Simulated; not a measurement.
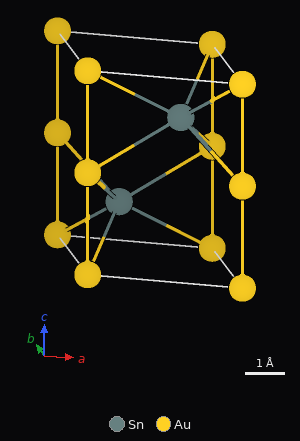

Normal modes of crystalline SnAu, space group P6₃/mmc (No. 194), at the zone centre. A ball-and-stick model of the cell of the calculation, seen slightly off an axis.

Computed with an electronic-structure code, DFT LDA, scalar-relativistic, plane waves, PAW.

The input:
```yaml
crystal:
  lattice:
    - [4.2928175619, 0.0, 0.0]
    - [-2.1464087809, 3.7176890624, 0.0]
    - [0.0, 0.0, 5.5084597359]
  atoms:
    - { symbol: Sn, position: [0.3333333333, 0.6666666667, 0.25] }
    - { symbol: Sn, position: [0.6666666667, 0.3333333333, 0.75] }
    - { symbol: Au, position: [0.0, 0.0, 0.0] }
    - { symbol: Au, position: [0.0, 0.0, 0.5] }
basis:
  ecutwfc: 420
kpoints:
  mp_grid: { grid: [12, 12, 8] }
hamiltonian:
  xc: lda
scf:
  occupations: { method: fermi_dirac, width: 0.15 }
output:
  eigenvalues: true
phonons:
  method: dfpt
  eigenvectors: true
```

Run as
```bash
dft run input.yaml --threads 2 --pin off --max-ram 6144MiB --backend cpu --events-out ev --progress --plain --runs-dir out
```

The frequencies depend somewhat on the k-mesh and the smearing.

**List the optical modes.**

The calculation's cell holds 4 atoms, so there are 9 optical modes, in 6 levels. The optical modes span E₂u + A₂u + B₁g + E₂g + E₁u + B₂u. No level is unstable.

```json
{"level": "1", "symmetry": "E₂u", "frequency (cm⁻¹)": "55", "activity": "silent"}
{"level": "2", "symmetry": "A₂u", "frequency (cm⁻¹)": "92", "activity": "infrared-active"}
{"level": "3", "symmetry": "B₁g", "frequency (cm⁻¹)": "109", "activity": "silent"}
{"level": "4", "symmetry": "E₂g", "frequency (cm⁻¹)": "112", "activity": "Raman-active"}
{"level": "5", "symmetry": "E₁u", "frequency (cm⁻¹)": "138", "activity": "infrared-active"}
{"level": "6", "symmetry": "B₂u", "frequency (cm⁻¹)": "166", "activity": "silent"}
```

In this calculation the crystal has no gap, so free carriers would screen its infrared response.

The modes drawn as arrows (one member of each degenerate set):

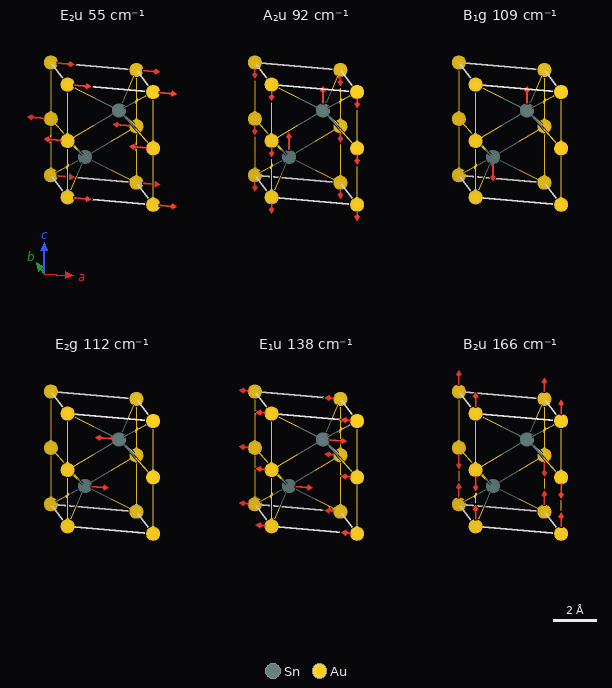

Run time: the LDA phonon run behind this took 4.5 min on 2 threads of Arm Neoverse V2, with a peak memory of 3.3 GiB. The host was shared, so the time is rough. The program was a development build.
